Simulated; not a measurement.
**A Fermi-surface study of SrLaNiO$_{4}$ in space group I4mm**

```
CELL_PARAMETERS angstrom
-1.93201 1.93201 6.23660
1.93201 -1.93201 6.23660
1.93201 1.93201 -6.23660
ATOMIC_POSITIONS crystal
Sr 0.36013 0.36013 0.00000
La 0.63945 0.63945 0.00000
Ni 0.99677 0.99677 0.00000
O 0.16322 0.16322 0.00000
O 0.82871 0.82871 0.00000
O 0.50586 0.00586 0.50000
O 0.00586 0.50586 0.50000
```

Computed with DFT PBE, scalar-relativistic, plane waves, PAW; levels and slopes on a dense k mesh at the converged density. Collinear spin polarisation. Mesh 24×24×24, interpolated with the band slopes. Unrelaxed database geometry (largest force 0.5 eV/Å). The cell comes from a database of computed structures, not from a measurement.

Part 1: The sheets

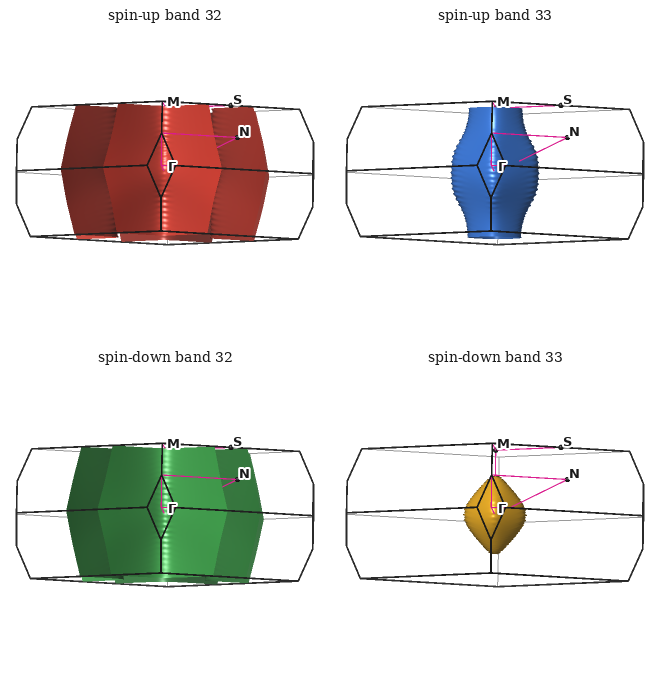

Computed Fermi surface of this crystal. Each panel holds one band. The brighter face of a sheet looks towards empty states.

Question: Summarise the topology of this Fermi surface.

Answer: Four bands cross the Fermi level; this is a quasi-two-dimensional metal.

Spin-up band 32: one open hole tube parallel to Γ–M.
Spin-up band 33: one open electron tube parallel to Γ–M.
Spin-down band 32: one open hole tube parallel to Γ–M.
Spin-down band 33: one electron pocket centred at Γ (1.9 % of the zone).

Question: What does the calculation give for N(E_F) and the Drude plasma frequency?

Answer: The density of states at the Fermi level is 1.3 states/eV per primitive cell. The intraband plasma frequencies along the cartesian axes x, y and z of the cell as given are 3.7, 3.7 and 0.68 eV.

Part 2: The two spins

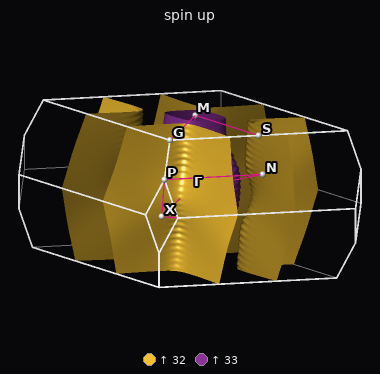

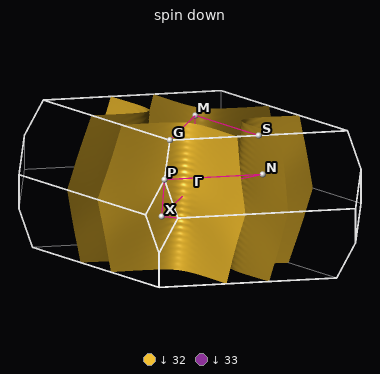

Spin-resolved Fermi surfaces of this crystal; the net moment is 0.2 μB per cell, and spin up is the majority channel.

Question: How do the two spin channels differ at the Fermi level?

Answer: Spin up has two and spin down two bands crossing, with 0.70 and 0.64 states/eV per cell, so (N↑ − N↓)/(N↑ + N↓) = 0.05.

Part 3: Cuts and bands

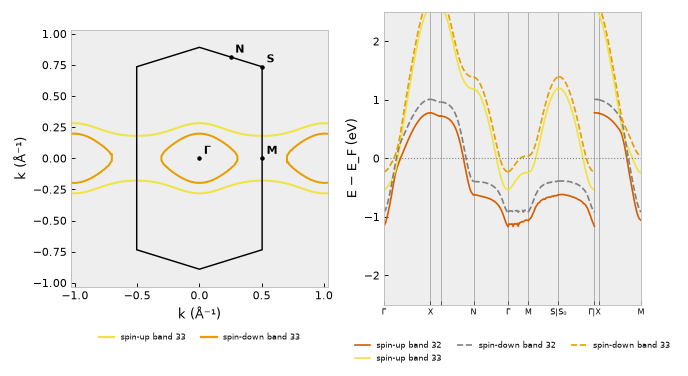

This crystal: cut through the Fermi surface in the plane through Γ, M and N, and the bands that cross the Fermi level.

Question: For each band, read its level at the labelled points (eV from the Fermi level).

Answer:
| band | Γ | M | X | P | N |
| --- | --- | --- | --- | --- | --- |
| spin-up band 32 | −1.17 | −1.06 | +0.78 | +0.72 | −0.62 |
| spin-up band 33 | −0.54 | −0.25 | above | above | +1.19 |
| spin-down band 32 | −0.92 | −0.92 | +1.01 | +0.96 | −0.40 |
| spin-down band 33 | −0.23 | +0.04 | above | above | +1.39 |

Negative values are filled states; "above" and "below" lie outside the plotted window.

Part 4: Speeds

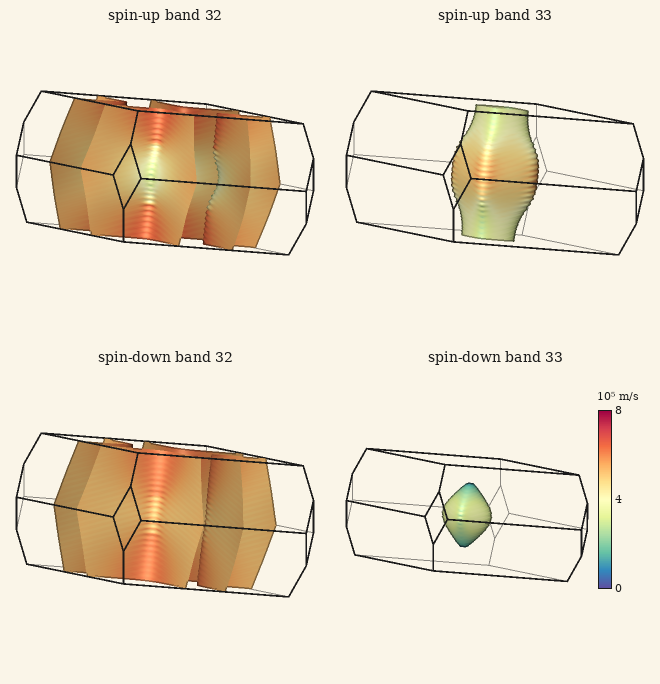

Fermi surface of this crystal, coloured by the Fermi speed.

Question: How fast are the electrons on each sheet?

Answer: Spin-up band 32: 3.9 to 6.4 × 10⁵ m/s over most of the sheet, 5.2 × 10⁵ m/s on average over states. Spin-up band 33: 3.0 to 5.5 × 10⁵ m/s over most of the sheet, 4.2 × 10⁵ m/s on average over states. Spin-down band 32: 5.1 to 6.2 × 10⁵ m/s over most of the sheet, 5.5 × 10⁵ m/s on average over states. Spin-down band 33: 1.6 to 3.8 × 10⁵ m/s over most of the sheet, 2.7 × 10⁵ m/s on average over states.

Part 5: Weight on the atoms

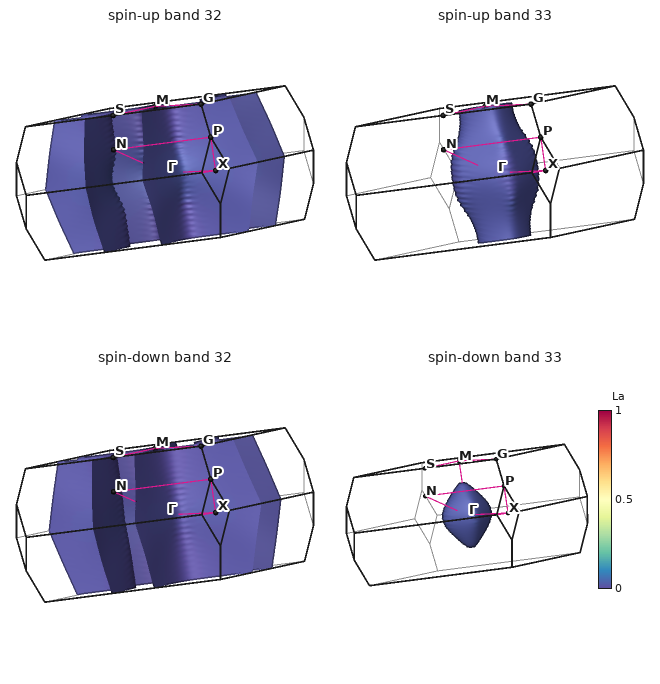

Fermi surface of this crystal, coloured by the weight of the states on La (Voronoi cells).

Question: How much La character do the sheets have, and what else?

Answer: Spin-up band 32: Ni (60 %) and O (37 %); La holds 2 %. Spin-up band 33: Ni (58 %) and O (39 %); La holds 2 %. Spin-down band 32: Ni (68 %) and O (31 %); La holds 1 %. Spin-down band 33: Ni (65 %) and O (31 %); La holds 3 %.

No Hubbard term was used, so a compound that is really a magnetic or Mott insulator can come out metallic. The run ends with a net moment of 0.2 μB a cell, the order reached from its starting moments, not necessarily the lowest. Spin-orbit coupling is left out; with Sr and La it can split, shift or remove sheets. Necks and pockets thinner than about two mesh steps aren't resolved, so separate pockets may in truth be joined.

Cost: 19 min on 2 threads of Arm Neoverse N1 (shared host), peak memory 3 GiB.
